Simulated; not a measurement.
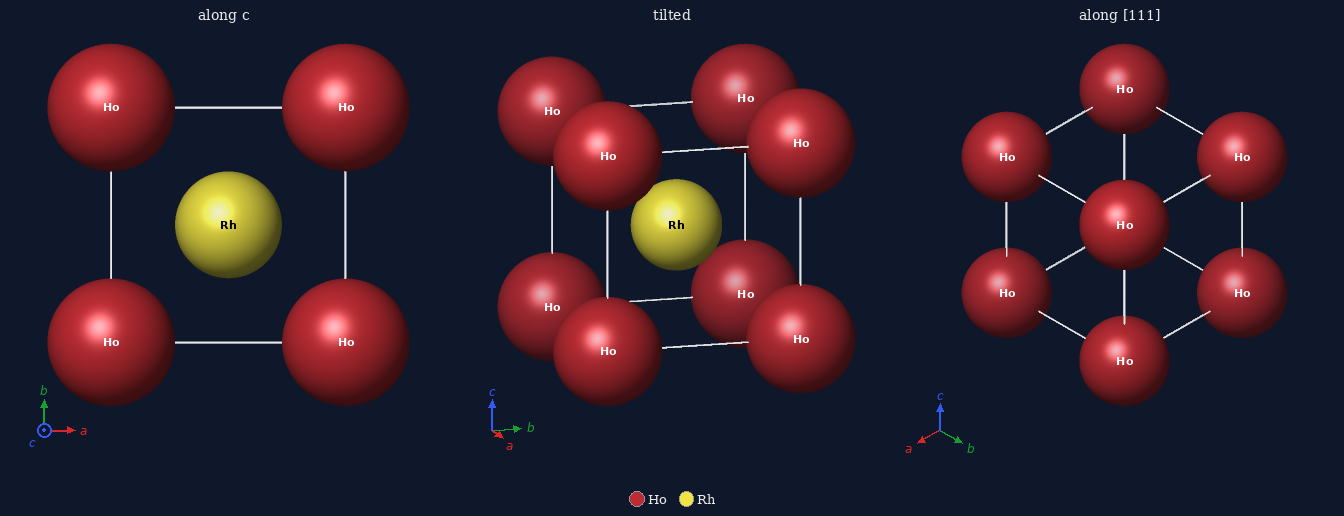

We look at a spheres-only model of the crystal along the c axis, slightly off an axis and along [111]. The wireframe shows the conventional unit cell.

Give a description of the structure.

The solid is HoRh. The atoms follow space group Pm-3m (No. 221); the Bravais lattice is primitive cubic. The structure is of the kind named caesium chloride (CsCl, B2) type. Atoms per cell: 2 (1 Ho, 1 Rh). Each Ho has eight Rh in a cubic arrangement. Each Rh atom is coordinated by eight Ho in a cubic arrangement.

The structure comes from a structure listed in the Materials Project. The cell was then strained or its atoms displaced on purpose. It was the input of a calculation with the program.

At this level of theory the cell isn't at rest (stretched, at -5 GPa), so its distances can differ from those at equilibrium, the more so the softer the solid.

Run time: the run behind this (2 atoms in its input) took 75 s of wall time on one thread (processor not recorded). Command: `dft run input.yaml --threads 1 --pin off --max-ram 3072MiB --backend cpu --events-out ev --progress --plain --runs-dir out`. The program was a development build.
